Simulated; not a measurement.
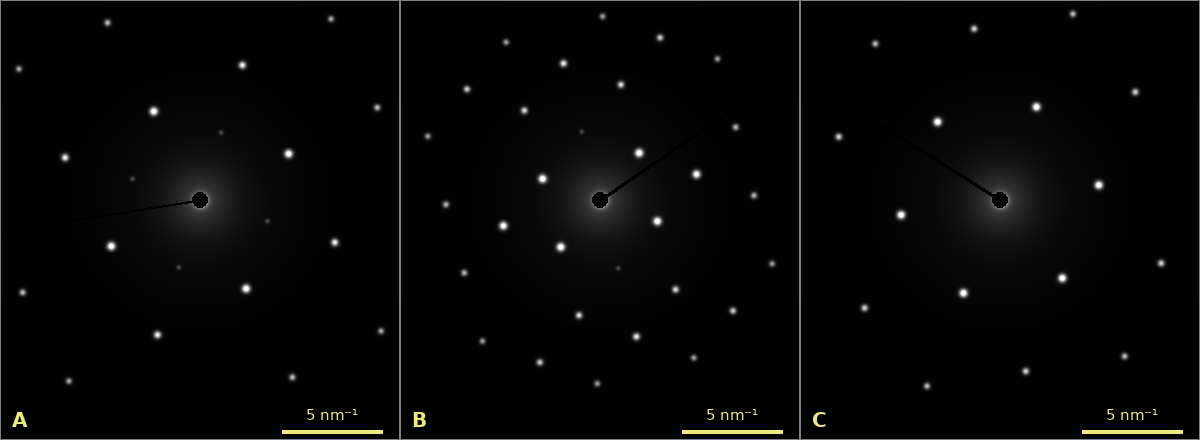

Simulated selected-area electron diffraction patterns (300 kV, kinematic approximation, thin crystal, B = 0.5 Å² for all atoms).

All three come from GaAs, space group F-43m (No. 216), a = 5.659 Å. Structure: a calculation's input that goes back to an entry of the Crystallography Open Database (an earlier step may have relaxed or displaced it).

**Assign the zone axes [001], [110], [111] to A, B and C.**

A is [001]: square net of 2 0 0 (weak) at d = 2.83 Å and 0 2 0 (weak) at d = 2.83 Å, at 90.0°. B is [110]: centred rectangular net of -1 1 -1 at d = 3.27 Å and -1 1 1 at d = 3.27 Å, at 70.5°. C is [111]: hexagonal net of -2 2 0 at d = 2.00 Å and -2 0 2 at d = 2.00 Å, at 60.0°.

Time and hardware: the PBEsol single point behind this (2 atoms in its input) took 8.2 s of wall time on 4 threads (processor not recorded). The program was a development build.
